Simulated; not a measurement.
System: BaLa$_{2}$In$_{2}$O$_{7}$.

```
CELL_PARAMETERS angstrom
5.92290 0.00000 0.00000
0.00000 5.92290 0.00000
0.00000 0.00000 20.62472
ATOMIC_POSITIONS crystal
Ba 0.25805 0.25805 0.00000
Ba 0.24195 0.75805 0.50000
Ba 0.74195 0.74195 0.00000
Ba 0.75805 0.24195 0.50000
La 0.27594 0.27594 0.18468
La 0.22406 0.77594 0.68468
La 0.72406 0.72406 0.18468
La 0.77594 0.22406 0.68468
La 0.77594 0.22406 0.31532
La 0.72406 0.72406 0.81532
La 0.22406 0.77594 0.31532
La 0.27594 0.27594 0.81532
In 0.25855 0.25855 0.39865
In 0.24145 0.75855 0.89865
In 0.74145 0.74145 0.39865
In 0.75855 0.24145 0.89865
In 0.75855 0.24145 0.10135
In 0.74145 0.74145 0.60135
In 0.24145 0.75855 0.10135
In 0.25855 0.25855 0.60135
O 0.00000 0.00000 0.13466
O 0.50000 0.50000 0.63466
O 0.50000 0.50000 0.36534
O 0.00000 0.00000 0.86534
O 0.18331 0.18331 0.28966
O 0.31669 0.68331 0.78966
O 0.81669 0.81669 0.28966
O 0.68331 0.31669 0.78966
O 0.68331 0.31669 0.21034
O 0.81669 0.81669 0.71034
O 0.31669 0.68331 0.21034
O 0.18331 0.18331 0.71034
O 0.00000 0.00000 0.41007
O 0.50000 0.50000 0.91007
O 0.50000 0.50000 0.08993
O 0.00000 0.00000 0.58993
O 0.00000 0.50000 0.11402
O 0.00000 0.50000 0.61402
O 0.50000 0.00000 0.38598
O 0.50000 0.00000 0.88598
O 0.00000 0.50000 0.88598
O 0.00000 0.50000 0.38598
O 0.50000 0.00000 0.61402
O 0.50000 0.00000 0.11402
O 0.80281 0.19719 0.00000
O 0.30281 0.30281 0.50000
O 0.19719 0.80281 0.00000
O 0.69719 0.69719 0.50000
```

Space group P4₂/mnm.

Theory: DFT PBEsol, scalar-relativistic, plane waves, PAW.

**What will maps of the valence pseudo-density and electron localisation function show?**

In–O (2.14 Å): ρ at the midpoint is about 0.55 e/Å³; the ELF peaks at about 0.80 in the valence shell of O, 0.6 Å from its nucleus, and is about 0.15 at the midpoint: no shared electron pair shows on this line.
La–O (2.30 Å): ρ is about 0.58 e/Å³ halfway; the ELF is about 0.30 at the midpoint: a largely ionic contact.
Ba–O (2.75 Å): the density is about 0.23 e/Å³ at the midpoint; the ELF is about 0.15 at the midpoint (a largely ionic contact).
In–O (2.18 Å): ρ at the midpoint is about 0.5 e/Å³; the ELF peaks at about 0.80 in the valence shell of O, 0.6 Å from its nucleus, and is about 0.15 at the midpoint (no shared electron pair shows on this line).

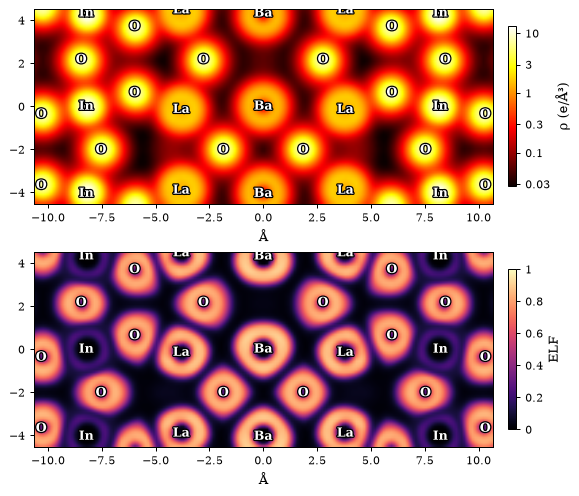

Computed valence pseudo-density and electron localisation function on the (110) plane of the conventional cell, in this order. 

Core electrons are frozen (PAW), and the valence fields are smoothed inside the atomic spheres.

The PBEsol cell relaxation behind this (48 atoms in its input) took 6.8 min of wall time on 8 threads of Intel Xeon at 2.5 GHz (Skylake/Cascade Lake), with a peak memory of 7.6 GiB. The command was `dft run input.yaml --threads 8 --pin off --max-ram 22528MiB --backend cpu --events-out ev --progress --plain --runs-dir out`. The host was shared with other jobs. The program was a development build.
